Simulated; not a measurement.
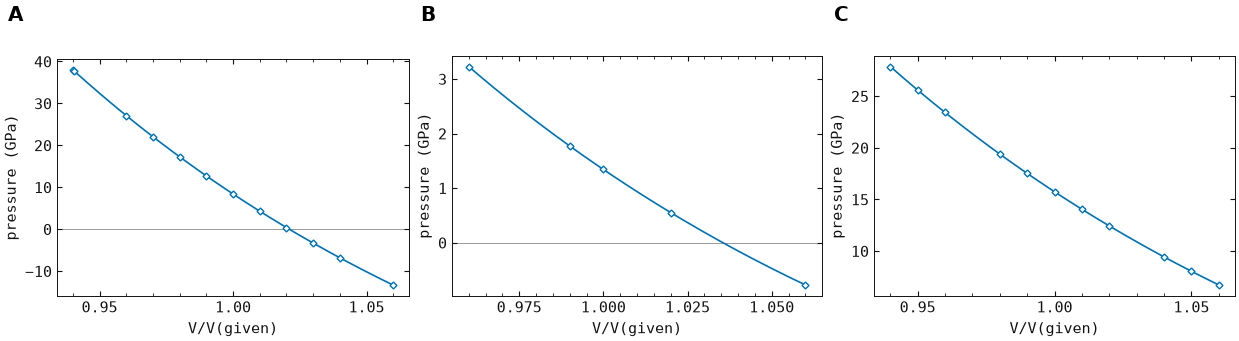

Each panel shows the pressure against V/V(given) for one of these solids: CuI, Cmcm (No. 63), 29.8 Å³/atom; Si, Imma (No. 74), 13.6 Å³/atom; WC, P-6m2 (No. 187), 10.3 Å³/atom.

Method: periodic Kohn-Sham DFT of a crystal at fixed atoms, scaled to the stated factor times the given cell; pressure positive in compression, energy less spherical unpolarised free atoms. Level: PBE.

**Which panel belongs to which solid?**

A is WC (pressure from −13.3 GPa to 38.0 GPa); B is CuI (pressure from −0.775 GPa to 3.227 GPa); C is Si (pressure from 6.7 GPa to 27.9 GPa).

For CuI, limits of the calculation: field gradient without spin-orbit coupling on heavy atoms; no spin-orbit coupling on heavy atoms; the atomic fractions, and in a volume scan the shape, are frozen while scaling, which makes layered, chain and framework solids too stiff.

For Si, limits of the calculation: no gap: field gradients move with the k mesh; the volumes run don't bracket the minimum of the energy, so any equilibrium value is extrapolated; the atomic fractions, and in a volume scan the shape, are frozen while scaling, which makes layered, chain and framework solids too stiff.

For WC, limits of the calculation: field gradient without spin-orbit coupling on heavy atoms; no gap: field gradients move with the k mesh; no spin-orbit coupling on heavy atoms; the atomic fractions, and in a volume scan the shape, are frozen while scaling, which makes layered, chain and framework solids too stiff.

Timing: 28 timed runs behind this (inputs of 2 to 4 atoms) took 2.9 to 51 s of wall time each (median 14 s), on one thread of various Arm Neoverse and Intel Xeon processors. Launch command of the longest: `dft run input.yaml --threads 1 --pin off --max-ram 4096MiB --backend cpu --events-out ev --progress --plain --runs-dir out`. The hosts were shared with other jobs. The program was a development build.
